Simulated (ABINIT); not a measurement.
# YS (Fm-3m) in ABINIT: single point with LDA

Aim: the single point of YS with LDA.

Everything below comes from runs of ABINIT 10.8.3 (patched build). Logs are shortened: lines on timing, memory, paths and dates and some standing lists are left out, and cuts for length are marked. The log counts tension as positive stress, the text compression.

**1. The structure**

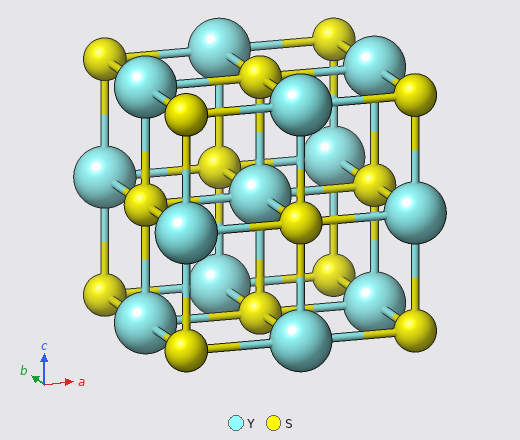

The structure, seen slightly off an axis (yttrium light teal, sulfur yellow).

**2. Single point, LDA**

File run.abi:

```
# Pseudopotentials
pp_dirpath "./"
pseudos "Y.upf, S.upf"

# Structure
acell 7.3323396406 7.3323396406 7.3323396406
rprim
     0.0000000000     0.7071067812     0.7071067812
     0.7071067812     0.0000000000     0.7071067812
     0.7071067812     0.7071067812     0.0000000000
ntypat 2
znucl 39 16
natom 2
typat 1 2
xred
     0.5000000000     0.5000000000     0.5000000000
     0.0000000000     0.0000000000     0.0000000000

# Plane-wave basis
ecut 30.0

# k points
kptopt 1
ngkpt 6 6 6
nshiftk 1
shiftk 0.0 0.0 0.0

# Exchange and correlation
ixc 7

# Bands and occupations
nband 13
occopt 3
tsmear 0.00183747

# SCF cycle
nstep 100
tolvrs 1.0e-10

# Output
iomode 3
prtwf 0
prtden 0
prteig 0
prtebands 0
```

Potentials or basis: PseudoDojo NC SR LDA v0.4.1 standard.

Launch:

```bash
$ abinit run.abi > log 2>&1
```

run.abo:

```text
.Version 10.8.3 of ABINIT
 Symmetries : space group Fm -3 m (#225); Bravais cF (face-center cubic)
================================================================================
 Values of the parameters that define the memory need of the present run
     intxc =       0    ionmov =       0      iscf =       7    lmnmax =       6
     lnmax =       6     mgfft =      40  mpssoang =       3    mqgrid =    3001
     natom =       2  nloc_mem =       1    nspden =       1   nspinor =       1
    nsppol =       1      nsym =      48    n1xccc =    2501    ntypat =       2
    occopt =       3   xclevel =       1
       mpw =        2202          nfft =       64000          nkpt =          16
================================================================================
================================================================================

--------------------------------------------------------------------------------
------------- Echo of variables that govern the present computation ------------
--------------------------------------------------------------------------------
 -outvars: echo values of preprocessed input variables --------
            acell      7.3323396406E+00  7.3323396406E+00  7.3323396406E+00 Bohr
              amu      8.89058500E+01  3.20660000E+01
             ecut      3.00000000E+01 Hartree
              ixc           7
         kptrlatt        6    0    0      0    6    0      0    0    6
          kptrlen      4.39940378E+01
            natom           2
            nband          13
            ngfft          40      40      40
             nkpt          16
            nstep         100
             nsym          48
           ntypat           2
           occopt           3
           prtden           0
        prtebands           0
           prteig           0
            prtwf           0
            rprim      0.0000000000E+00  7.0710678120E-01  7.0710678120E-01
                       7.0710678120E-01  0.0000000000E+00  7.0710678120E-01
                       7.0710678120E-01  7.0710678120E-01  0.0000000000E+00
          spgroup         225
           tolvrs      1.00000000E-10
           tsmear      1.83747000E-03 Hartree
            typat      1  2
           xangst      2.7436499982E+00  2.7436499982E+00  2.7436499982E+00
                       0.0000000000E+00  0.0000000000E+00  0.0000000000E+00
            xcart      5.1847470819E+00  5.1847470819E+00  5.1847470819E+00
                       0.0000000000E+00  0.0000000000E+00  0.0000000000E+00
             xred      5.0000000000E-01  5.0000000000E-01  5.0000000000E-01
                       0.0000000000E+00  0.0000000000E+00  0.0000000000E+00
            znucl       39.00000   16.00000

================================================================================

 chkinp: Checking input parameters for consistency.

================================================================================
== DATASET  1 ==================================================================

--- !DatasetInfo
iteration_state: {dtset: 1, }
dimensions: {natom: 2, nkpt: 16, mband: 13, nsppol: 1, nspinor: 1, nspden: 1, mpw: 2202, }
cutoff_energies: {ecut:  30.0, pawecutdg:  -1.0, }
electrons: {nelect:   1.70000000E+01, charge:   0.00000000E+00, occopt:   3.00000000E+00, tsmear:   1.83747000E-03, }
meta: {optdriver: 0, ionmov: 0, optcell: 0, iscf: 7, paral_kgb: 0, }
...

 Exchange-correlation functional for the present dataset will be:
  LDA: Perdew-Wang 92 LSD fit to Ceperley-Alder data - ixc=7
  J.P.Perdew and Y.Wang, PRB 45, 13244 (1992)

 Real(R)+Recip(G) space primitive vectors, cartesian coordinates (Bohr,Bohr^-1):
 R(1)=  0.0000000  5.1847471  5.1847471  G(1)= -0.0964367  0.0964367  0.0964367
 R(2)=  5.1847471  0.0000000  5.1847471  G(2)=  0.0964367 -0.0964367  0.0964367
 R(3)=  5.1847471  5.1847471  0.0000000  G(3)=  0.0964367  0.0964367 -0.0964367
 Unit cell volume ucvol=  2.7874862E+02 bohr^3
 Angles (23,13,12)=  6.00000000E+01  6.00000000E+01  6.00000000E+01 degrees

 getcut: wavevector=  0.0000  0.0000  0.0000  ngfft=  40  40  40
         ecut(hartree)=     30.000   => boxcut(ratio)=   2.21254

 getcut : COMMENT -
  Note that boxcut > 2.2 ; recall that boxcut=Gcut(box)/Gcut(sphere) = 2
  is sufficient for exact treatment of convolution.
  Such a large boxcut is a waste : you could raise ecut
  e.g. ecut=   36.715090 Hartrees makes boxcut=2

--- Pseudopotential description ------------------------------------------------
- pspini: atom type   1  psp file is ./Y.upf
12 -1012 2 -1 1724                            pspcod,pspxc,lmax,lloc,mmax
     nproj     2     2     2

- pspini: atom type   2  psp file is ./S.upf
12 -1012 2 -1 1132                            pspcod,pspxc,lmax,lloc,mmax
     nproj     2     2     2

   4.61356209E+02                                ecore*ucvol(ha*bohr**3)
--------------------------------------------------------------------------------

================================================================================

--- !BeginCycle
iteration_state: {dtset: 1, }
solver: {iscf: 7, nstep: 100, nline: 4, wfoptalg: 0, }
tolerances: {tolvrs: 1.00E-10, }
...

     iter   Etot(hartree)      deltaE(h)  residm     vres2
 ETOT  1  -52.045605300823    -5.205E+01 4.724E-02 8.598E+01
 ETOT  2  -52.075900063553    -3.029E-02 1.155E-03 2.074E+01
 ETOT  3  -52.078965547615    -3.065E-03 1.475E-03 2.238E-02
 ETOT  4  -52.078969382416    -3.835E-06 4.976E-04 1.320E-04
 ETOT  5  -52.078969424580    -4.216E-08 1.065E-04 3.614E-06
 ETOT  6  -52.078969427857    -3.277E-09 2.524E-04 1.022E-07
 ETOT  7  -52.078969428180    -3.226E-10 6.685E-05 1.100E-09
 ETOT  8  -52.078969428216    -3.657E-11 1.509E-04 4.784E-11

 At SCF step    8       vres2   =  4.78E-11 < tolvrs=  1.00E-10 =>converged.

 Cartesian components of stress tensor (hartree/bohr^3)
  sigma(1 1)=  1.51110467E-04  sigma(3 2)=  0.00000000E+00
  sigma(2 2)=  1.51110467E-04  sigma(3 1)=  0.00000000E+00
  sigma(3 3)=  1.51110467E-04  sigma(2 1)=  0.00000000E+00

--- !ResultsGS
iteration_state: {dtset: 1, }
comment   : Summary of ground state results
lattice_vectors:
- [  0.0000000,   5.1847471,   5.1847471, ]
- [  5.1847471,   0.0000000,   5.1847471, ]
- [  5.1847471,   5.1847471,   0.0000000, ]
lattice_lengths: [   7.33234,    7.33234,    7.33234, ]
lattice_angles: [ 60.000,  60.000,  60.000, ] # degrees, (23, 13, 12)
lattice_volume:   2.7874862E+02
convergence: {deltae: -3.657E-11, res2:  4.784E-11, residm:  1.509E-04, diffor: null, }
etotal    :  -5.20789694E+01
entropy   :   0.00000000E+00
fermie    :   3.58767963E-01
cartesian_stress_tensor: # hartree/bohr^3
- [  1.51110467E-04,   0.00000000E+00,   0.00000000E+00, ]
- [  0.00000000E+00,   1.51110467E-04,   0.00000000E+00, ]
- [  0.00000000E+00,   0.00000000E+00,   1.51110467E-04, ]
pressure_GPa:  -4.4458E+00
xred      :
- [  5.0000E-01,   5.0000E-01,   5.0000E-01,  Y]
- [  0.0000E+00,   0.0000E+00,   0.0000E+00,  S]
cartesian_forces: # hartree/bohr
- [ -0.00000000E+00,  -0.00000000E+00,  -0.00000000E+00, ]
- [ -0.00000000E+00,  -0.00000000E+00,  -0.00000000E+00, ]
force_length_stats: {min:   0.00000000E+00, max:   0.00000000E+00, mean:   0.00000000E+00, }
...

 Integrated electronic density in atomic spheres:
 ------------------------------------------------
 Atom  Sphere_radius  Integrated_density
    1        2.00000          7.54747120
    2        2.00000          4.01253962
================================================================================

 ----iterations are completed or convergence reached----

 Mean square residual over all n,k,spin=   12.985E-07; max=  15.086E-05
 reduced coordinates (array xred) for    2 atoms
       0.500000000000      0.500000000000      0.500000000000
       0.000000000000      0.000000000000      0.000000000000
 rms dE/dt=  0.0000E+00; max dE/dt=  0.0000E+00; dE/dt below (all hartree)
    1       0.000000000000      0.000000000000      0.000000000000
    2       0.000000000000      0.000000000000      0.000000000000

 cartesian coordinates (angstrom) at end:
    1      2.74364999819177     2.74364999819177     2.74364999819177
    2      0.00000000000000     0.00000000000000     0.00000000000000

 cartesian forces (hartree/bohr) at end:
    1     -0.00000000000000    -0.00000000000000    -0.00000000000000
    2     -0.00000000000000    -0.00000000000000    -0.00000000000000
 frms,max,avg= 0.0000000E+00 0.0000000E+00   0.000E+00  0.000E+00  0.000E+00 h/b

 cartesian forces (eV/Angstrom) at end:
    1     -0.00000000000000    -0.00000000000000    -0.00000000000000
    2     -0.00000000000000    -0.00000000000000    -0.00000000000000
 frms,max,avg= 0.0000000E+00 0.0000000E+00   0.000E+00  0.000E+00  0.000E+00 e/A
 length scales=  7.332339640600  7.332339640600  7.332339640600 bohr
              =  3.880107037774  3.880107037774  3.880107037774 angstroms
 Fermi (or HOMO) energy (hartree) =   0.35877   Average Vxc (hartree)=  -0.40340
 Eigenvalues (hartree) for nkpt=  16  k points:
 kpt#   1, nband= 13, wtk=  0.00463, kpt=  0.0000  0.0000  0.0000 (reduced coord)
  -1.23347   -0.49740   -0.49740   -0.49740   -0.19654    0.23231    0.23231    0.23231
   0.34761    0.34761    0.34761    0.37846    0.37846
      occupation numbers for kpt#   1
   2.00000    2.00000    2.00000    2.00000    2.00000    2.00000    2.00000    2.00000
   1.99540    1.99540    1.99540    0.00004    0.00004
 prteigrs : prtvol=0 or 1, do not print more k-points.

--- !EnergyTerms
iteration_state     : {dtset: 1, }
comment             : Components of total free energy in Hartree
kinetic             :  1.55517085777464E+01
hartree             :  6.60440878224133E+00
xc                  : -1.11991343287700E+01
Ewald energy        : -4.16446584948104E+01
psp_core            :  1.65509774411217E+00
local_psp           : -2.87835826714012E+01
non_local_psp       :  5.73729721785443E+00
internal            : -5.20788631730272E+01
'-kT*entropy'       : -1.06255188890037E-04
total_energy        : -5.20789694282161E+01
total_energy_eV     : -1.41714095240382E+03
band_energy         : -4.49709037403380E+00
...

 Cartesian components of stress tensor (hartree/bohr^3)
  sigma(1 1)=  1.51110467E-04  sigma(3 2)=  0.00000000E+00
  sigma(2 2)=  1.51110467E-04  sigma(3 1)=  0.00000000E+00
  sigma(3 3)=  1.51110467E-04  sigma(2 1)=  0.00000000E+00

-Cartesian components of stress tensor (GPa)         [Pressure= -4.4458E+00 GPa]
- sigma(1 1)=  4.44582343E+00  sigma(3 2)=  0.00000000E+00
- sigma(2 2)=  4.44582343E+00  sigma(3 1)=  0.00000000E+00
- sigma(3 3)=  4.44582343E+00  sigma(2 1)=  0.00000000E+00

== END DATASET(S) ==============================================================
================================================================================

 -outvars: echo values of variables after computation  --------
            acell      7.3323396406E+00  7.3323396406E+00  7.3323396406E+00 Bohr
           etotal     -5.2078969428E+01
            fcart     -0.0000000000E+00 -0.0000000000E+00 -0.0000000000E+00
                      -0.0000000000E+00 -0.0000000000E+00 -0.0000000000E+00
            rprim      0.0000000000E+00  7.0710678120E-01  7.0710678120E-01
                       7.0710678120E-01  0.0000000000E+00  7.0710678120E-01
                       7.0710678120E-01  7.0710678120E-01  0.0000000000E+00
           strten      1.5111046701E-04  1.5111046701E-04  1.5111046701E-04
                       0.0000000000E+00  0.0000000000E+00  0.0000000000E+00
           xangst      2.7436499982E+00  2.7436499982E+00  2.7436499982E+00
                       0.0000000000E+00  0.0000000000E+00  0.0000000000E+00
             xred      5.0000000000E-01  5.0000000000E-01  5.0000000000E-01
                       0.0000000000E+00  0.0000000000E+00  0.0000000000E+00
 Calculation completed.
```

It took 8.9 s on 1 thread of Intel Xeon 6975P-C (Granite Rapids), shared host; peak memory 0.07 GiB.

What came out:

| Item | Value |
| --- | --- |
| Free energy | -1417.1410 eV |
| Band gap on the k mesh | none (metal or under the smearing width) |
| Valence electrons inside the program's atomic spheres | Y 7.55; S 4.01 |

Levels at points of the mesh, in eV from the Fermi level:
| k point | band 7 | band 8 | band 9 | band 10 | band 11 | band 12 |
| --- | --- | --- | --- | --- | --- | --- |
| (0.00, 0.00, 0.00) | -3.44 | -3.44 | -0.30 | -0.30 | -0.30 | 0.54 |
| (0.50, 0.00, 0.00) | -5.32 | -5.32 | 1.96 | 2.59 | 2.67 | 2.67 |
| (0.50, 0.50, 0.00) | -4.15 | -4.15 | -2.45 | 1.78 | 3.04 | 3.70 |

Caveat: the cutoff is too short for stress, so the log's stress isn't used; an odd number of electrons without spin polarisation forces a metal; a magnetic or distorted state may lie lower.
